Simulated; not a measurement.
TaRu: geometry relaxation (part 3 of 3)

TaRu (slab, 6 atoms in the cell); DFT, PBEsol, plane waves, PAW, no spin polarisation; cutoff 420 eV, 9×9×1 k-mesh, Gaussian smearing of 0.1 eV. The structure derives from an entry of the Crystallography Open Database. Some settings of this run were made unusual or wrong on purpose. The input holds or restrains some coordinates.

Geometry of the input (Å; fractional positions):
```
3.1398  0.0000  0.0000
0.0000  3.1398  0.0000
0.0000  0.0000  24.8495
Ta 0.5000  0.5000  0.3421
Ru 0.0000  0.0000  0.4052
Ta 0.5000  0.5000  0.4684
Ru 0.0000  0.0000  0.5316
Ta 0.5000  0.5000  0.5948
Ru 0.0000  0.0000  0.6579
```

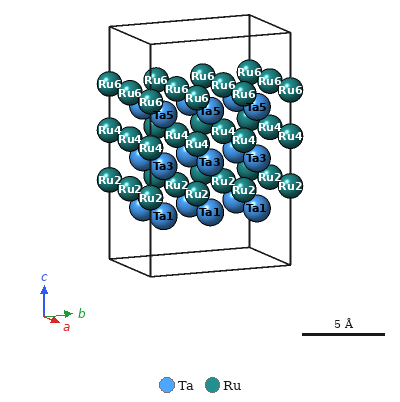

Figure 1. The geometry at step 5 of the log (spheres-only view of the 2 × 3 repeat of the cell, with the vacuum cut short, seen slightly off an axis; atoms are numbered from 1 in the order of the input).

## Trajectory as extended XYZ, continued
```
6
Lattice="3.1398 0.0000 0.0000 0.0000 3.1398 0.0000 0.0000 0.0000 24.8495" Properties=species:S:1:pos:R:3:forces:R:3 step=3 energy=-46866.92091
Ta    1.5699    1.5699    8.5000    0.0000   0.0000   0.5606
Ru    0.0000    0.0000   10.0699    0.0000   0.0000  -0.0713
Ta    1.5699    1.5699   11.6398    0.0000   0.0000  -0.1303
Ru    0.0000    0.0000   13.2264    0.0000   0.0000  -0.5605
Ta    1.5699    1.5699   14.9128    0.0000   0.0000  -1.0498
Ru    0.0000    0.0000   16.0391    0.0000   0.0000   1.2513
6
Lattice="3.1398 0.0000 0.0000 0.0000 3.1398 0.0000 0.0000 0.0000 24.8495" Properties=species:S:1:pos:R:3:forces:R:3 step=4 energy=-46866.97837
Ta    1.5699    1.5699    8.5000    0.0000   0.0000   0.5340
Ru    0.0000    0.0000   10.0699    0.0000   0.0000  -0.1422
Ta    1.5699    1.5699   11.6398    0.0000   0.0000  -0.5312
Ru    0.0000    0.0000   13.1728    0.0000   0.0000   0.1324
Ta    1.5699    1.5699   14.8574    0.0000   0.0000   0.1668
Ru    0.0000    0.0000   16.0819    0.0000   0.0000  -0.1583
6
Lattice="3.1398 0.0000 0.0000 0.0000 3.1398 0.0000 0.0000 0.0000 24.8495" Properties=species:S:1:pos:R:3:forces:R:3 step=5 energy=-46866.98020
Ta    1.5699    1.5699    8.5000    0.0000   0.0000   0.5382
Ru    0.0000    0.0000   10.0699    0.0000   0.0000  -0.1101
Ta    1.5699    1.5699   11.6398    0.0000   0.0000  -0.3880
Ru    0.0000    0.0000   13.1902    0.0000   0.0000   0.0191
Ta    1.5699    1.5699   14.8795    0.0000   0.0000  -0.0275
Ru    0.0000    0.0000   16.0929    0.0000   0.0000  -0.0327
6
Lattice="3.1398 0.0000 0.0000 0.0000 3.1398 0.0000 0.0000 0.0000 24.8495" Properties=species:S:1:pos:R:3:forces:R:3 step=6 energy=-46866.98026
Ta    1.5699    1.5699    8.5000    0.0000   0.0000   0.5454
Ru    0.0000    0.0000   10.0699    0.0000   0.0000  -0.1154
Ta    1.5699    1.5699   11.6398    0.0000   0.0000  -0.4102
Ru    0.0000    0.0000   13.1918    0.0000   0.0000  -0.0542
Ta    1.5699    1.5699   14.8704    0.0000   0.0000   0.0450
Ru    0.0000    0.0000   16.0849    0.0000   0.0000  -0.0107
6
Lattice="3.1398 0.0000 0.0000 0.0000 3.1398 0.0000 0.0000 0.0000 24.8495" Properties=species:S:1:pos:R:3:forces:R:3 step=7 energy=-46866.98041
Ta    1.5699    1.5699    8.5000    0.0000   0.0000   0.5401
Ru    0.0000    0.0000   10.0699    0.0000   0.0000  -0.1179
Ta    1.5699    1.5699   11.6398    0.0000   0.0000  -0.4244
Ru    0.0000    0.0000   13.1877    0.0000   0.0000   0.0013
Ta    1.5699    1.5699   14.8720    0.0000   0.0000  -0.0008
Ru    0.0000    0.0000   16.0843    0.0000   0.0000   0.0017
```
